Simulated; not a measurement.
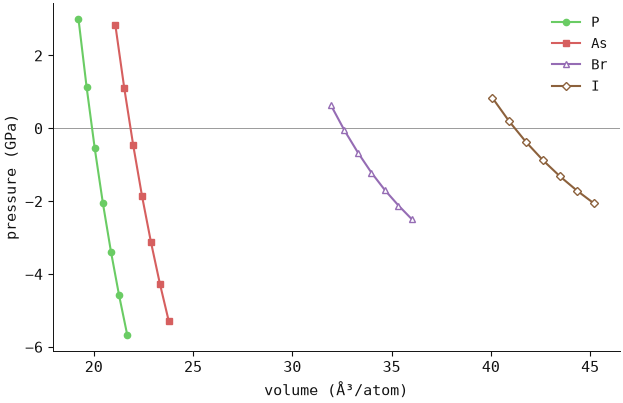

Computed with an electronic-structure code: all-electron LAPW DFT, no spin polarisation; energies at scaled volumes of the given cell, shape and fractions fixed, counted from the fit's minimum, third-order Birch-Murnaghan fit. Level: LDA.

| setting | value |
| --- | --- |
| occupations | Fermi–Dirac |
| smearing width | 0.05 eV |
| potentials | all electron LAPW, scalar relativistic |

Figure. Pressure against volume, with one curve for each element, for As, Br, I and P (all in space group Cmce (No. 64)).

Settings that differ: P: k mesh 8×8×6; As: k mesh 8×8×6; Br: k mesh 7×7×3; I: k mesh 7×7×3.

The fitted equilibrium volumes, smallest first, are P 19.906, As 21.844, Br 32.555, I 41.191 Å³/atom. The fitted bulk moduli, smallest first, are I 28.1, Br 31.6, As 74.5, P 80.0 GPa. For P, the pressure falls from 3.00 GPa at volume 19.23 Å³/atom to −5.67 GPa at 21.69 Å³/atom, and changes sign near 19.91 Å³/atom. For As, the pressure falls from 2.83 GPa at volume 21.09 Å³/atom to −5.30 GPa at 23.78 Å³/atom, and changes sign near 21.85 Å³/atom. For Br, the pressure falls from 0.63 GPa at volume 31.95 Å³/atom to −2.50 GPa at 36.03 Å³/atom, and changes sign near 32.57 Å³/atom.

Limits of the calculation: the atomic fractions, and in a volume scan the shape, are frozen while scaling, which makes layered, chain and framework solids too stiff.

Time and hardware: 4 timed runs behind this (LDA equation of state; inputs of 4 atoms) took 35 s to 6.2 min of wall time each, on 2 threads of various AMD EPYC, Arm Neoverse and Intel Xeon processors. The hosts were shared with other jobs. The program was a development build.
